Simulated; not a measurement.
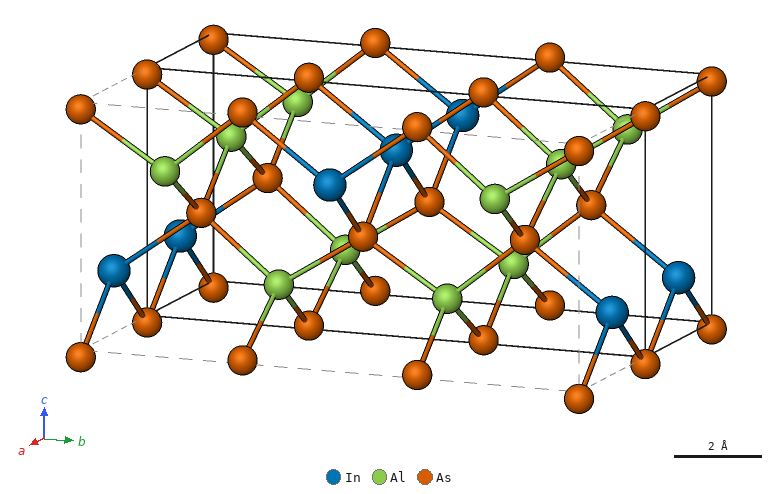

The image is a ball-and-stick drawing of a crystal, viewed slightly off an axis. The picture spans 2×1×1 cells, one conventional unit cell being drawn with solid lines. Cell: a = 4.148 Å, b = 12.446 Å, c = 5.880 Å, α = 90.00°, β = 90.00°, γ = 90.00°.

Caption:

This is Al2InAs3. The lattice is body-centred orthorhombic and the space group Imm2 (No. 44). Content of the cell: 4 Al, 2 In, 6 As (Z = 2). Each In atom has four As in a tetrahedral arrangement at about 2.6 Å around it. The Al atoms are each bonded to four As in a tetrahedral arrangement at about 2.5 Å. As takes two kinds of site: 4d with three Al and one In in a distorted tetrahedral arrangement (about 2.5 Å to Al, 2.7 Å to In); 2a with two In and two Al in a distorted tetrahedral arrangement (about 2.6 Å to In, 2.5 Å to Al). The bonds build a three-dimensional framework.

Origin of the cell: a structure listed in the Materials Project, with elements exchanged, so it need not be a known form of the compound. Earlier steps of the study may have refined or changed the cell and positions. It was the input of a calculation with the program.

The run behind this (6 atoms in its input, 3 SCF iterations) took 57 s (wall time) on one thread of Intel Xeon 6975P-C (Granite Rapids), with a peak memory of 0.95 GiB. Launch command: `dft run input.yaml --threads 1 --pin off --max-ram 2560MiB --backend cpu --events-out ev --progress --plain --runs-dir out`. The host was shared, and the program was a development build.
